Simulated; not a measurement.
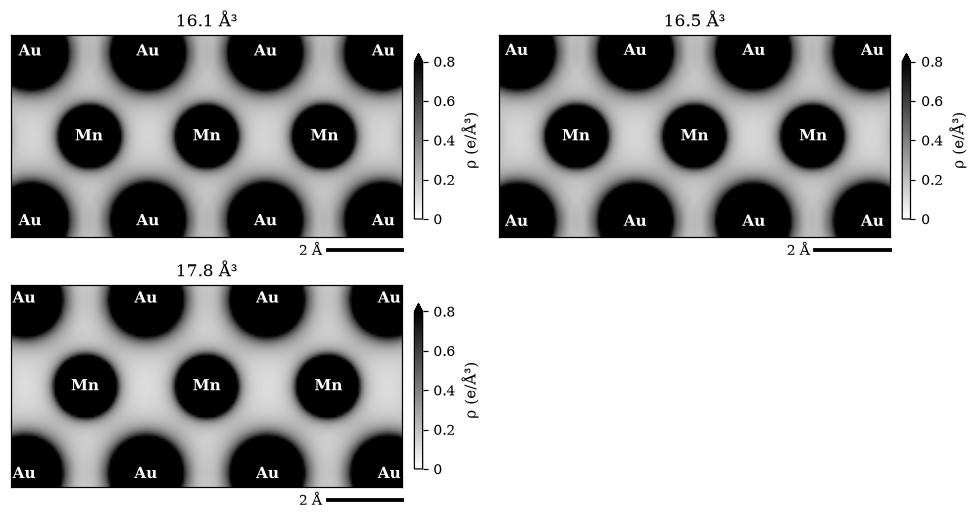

MnAu. The valence pseudo-density of cells scaled evenly to different volumes (given per atom above each panel), on the (101̄) plane of each (indices in the axes of the cell below), at one length scale and on one colour scale.

A structure from a database of computed crystals, not necessarily the ambient phase; spin-polarised.

Level of theory: Kohn-Sham DFT of a periodic cell, r2SCAN, built-in PAW.

The density is the valence pseudo-density of a PAW calculation; it isn't the true density close to the nuclei.

The largest cell:

```
Au Mn
1.0
     3.25126    0.00000    0.00000
     0.00000    3.25126    0.00000
     0.00000    0.00000    3.37478
Au Mn
1 1
Direct
  0.00000 0.00000 0.00000
  0.50000 0.50000 0.50000
```

| volume (Å³/atom) | Mn–Au contact in the plane (Å) | ρ at its midpoint (e/Å³) | pressure (GPa) | largest moment (μB) | 
| --- | --- | --- | --- | --- |
| 16.15 | 2.759 | 0.293 | 3.5 | 4.16 | 
| 16.49 | 2.778 | 0.283 | 0.7 | 4.19 | 
| 17.16 | 2.815 | ? | ? | ? | 
| 17.84 | 2.852 | 0.249 | −7.4 | 4.31 | 

**Estimate the missing row, and compare with the calculation.**

Over the known rows ln ρ falls by 1.74 per Å of Mn–Au distance (a least-squares line), which gives 0.266 e/Å³ at 2.815 Å; the calculation gives 0.265 e/Å³. For the pressure, a straight line in volume between the neighbouring rows gives −3.3 GPa; the calculation gives −3.9, lower because pressure rises ever faster on compression. For the largest moment, a straight line in volume between the neighbouring rows gives 4.25 μB; the calculation gives 4.25.

Run times: 4 timed runs behind this (r2SCAN single point; inputs of 2 atoms) took 29 to 36 s of wall time each, on 2 threads of Intel Xeon at 2.5 GHz (Skylake/Cascade Lake). Launch command: `dft run input.yaml --threads 2 --pin off --max-ram 5632MiB --backend cpu --events-out ev --progress --plain --runs-dir out`. The hosts were shared, so the times are rough. The program was a development build.
